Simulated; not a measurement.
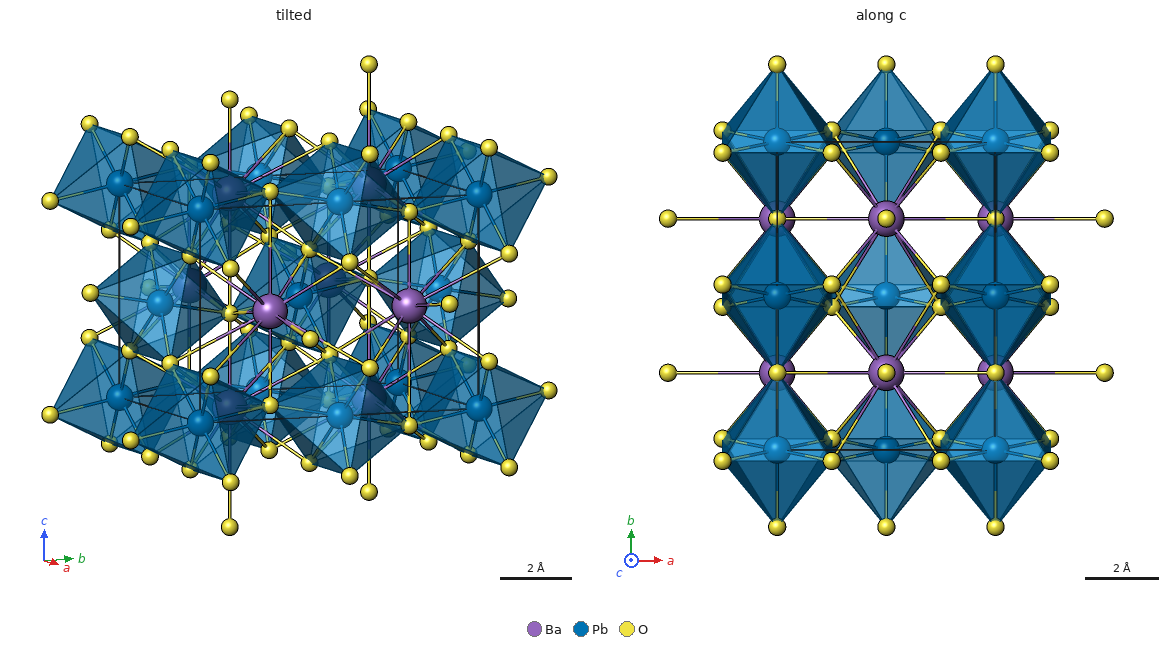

The crystal in a polyhedral representation, seen slightly off an axis and along the c axis. The lines enclose the conventional unit cell; boundary atoms appear with their images. A few atoms beyond the faces are included.

BaPbO3, space group Imma (No. 74), a = 6.046 Å, b = 8.536 Å, c = 6.118 Å, α = 90.00°, β = 90.00°, γ = 90.00°. Starting structure: a structure listed in the Materials Project. Earlier steps of the study may have refined or changed the cell and positions. It went into a calculation with the program.

This one geometry was computed with an electronic-structure code (DFT, plane waves, PAW) at five levels of theory: PBE, PBE0, r2SCAN, HSE06 and PBE with spin-orbit coupling. It was relaxed beforehand with r2SCAN.

### Which level gives the highest pressure at this volume, and what does that say about its equilibrium volume?

Highest: PBE (4.2 GPa) and PBE with spin-orbit coupling (4.0 GPa), which points to the largest equilibrium volume. Lowest, with the smallest volume: PBE0 (-2.1 GPa) and HSE06 (-1.9 GPa). Levels within 0.5 GPa of each other can't be told apart.

### How does the band gap change with the level of theory?

PBE with spin-orbit coupling: a gap of 0.21 eV, direct; PBE: a gap of 0.22 eV, direct; r2SCAN: a gap of 0.29 eV, direct; HSE06: a gap of 0.50 eV, direct; PBE0: a gap of 1.11 eV, direct.

### Collect the results in a table.

| level | cutoff (eV) | k-mesh of the run's cell | gap (eV) | pressure (GPa) |
| --- | --- | --- | --- | --- |
| PBE | 420 | 6×6×6 | 0.22 | 4.2 |
| PBE0 | 420 | 4×4×4 | 1.11 | -2.1 |
| r2SCAN | 500 | 6×6×6 | 0.29 | 0.0 |
| HSE06 | 420 | 4×4×4 | 0.50 | -1.9 |
| PBE with spin-orbit coupling | 420 | 6×6×6 | 0.21 | 4.0 |

Gaps are taken on the k-mesh, the band path or extra points of each run.

Cost: 5 timed runs behind this (inputs of 10 atoms) took 30 s to 11 min of wall time each (median 2.8 min), on 4 threads of Intel Xeon at 2.5 GHz (Skylake/Cascade Lake). Of these: PBE band structure, 30 s; r2SCAN single point, 35 s; PBE0 single point, 7 min; HSE06 single point, 11 min. Launch command: `dft run input.yaml --threads 4 --pin off --max-ram 6451MiB --backend cpu --events-out ev --progress --plain --runs-dir out`. The times give a sense of scale, and aren't a controlled comparison. The hosts were shared, and the program was a development build.
